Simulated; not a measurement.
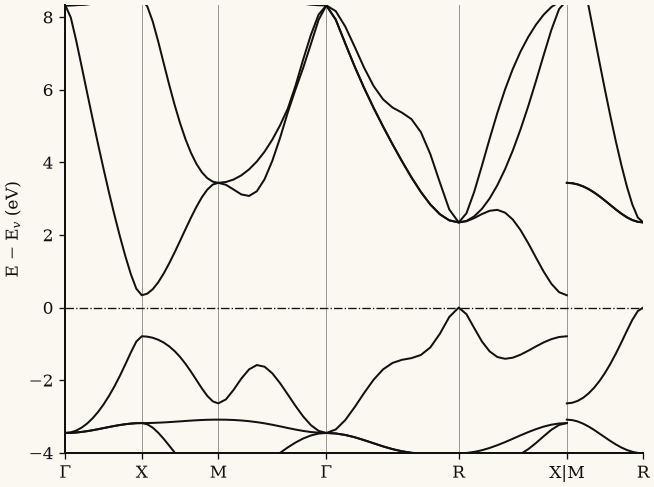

Band structure. Energies are counted from the top of the valence band.

Q: Which of these calculations gave it?
A. Cd2SeS, space group P3m1 (No. 156), 4 atoms in the cell (a = 4.298 Å, c = 7.008 Å (hexagonal axes)); r2SCAN
B. CsCl-type GaF, space group Pm-3m, 2 atoms in the cell (cubic a = 3.166 Å); PBE
C. zincblende SiO, space group F-43m (No. 216), 2 atoms in the primitive cell (cubic a = 4.867 Å); PBE

A: B. The bands leave a gap. The gap along this path is 0.34 eV and indirect, from the valence-band top at R to the conduction-band bottom at X; the smallest direct gap is 1.13 eV, at X. The top valence level at R is a single band, not degenerate (spin aside). The top valence band spans 3.5 eV and the lowest conduction band 8.0 eV. A simple cubic lattice: the path Γ–X–M–Γ–R–X|M–R runs through the special points of its Brillouin zone.

Method: PBE, built-in PAW, no spin polarisation, no spin-orbit coupling, 8×8×8 k mesh, 420 eV cutoff, Fermi-Dirac smearing of 0.05 eV.

LDA, GGA and most meta-GGA functionals understate gaps. The cell was built by a generator and needn't be a form met in nature.

Wall times: PBE band structure (2 runs, 2 atoms), 1 to 1.7 s each; r2SCAN band structure (4 atoms), 19 s. They ran on 2 threads of various Arm Neoverse and Intel Xeon processors. The times give a sense of scale, and aren't a controlled comparison. The hosts were shared, and the program was a development build.
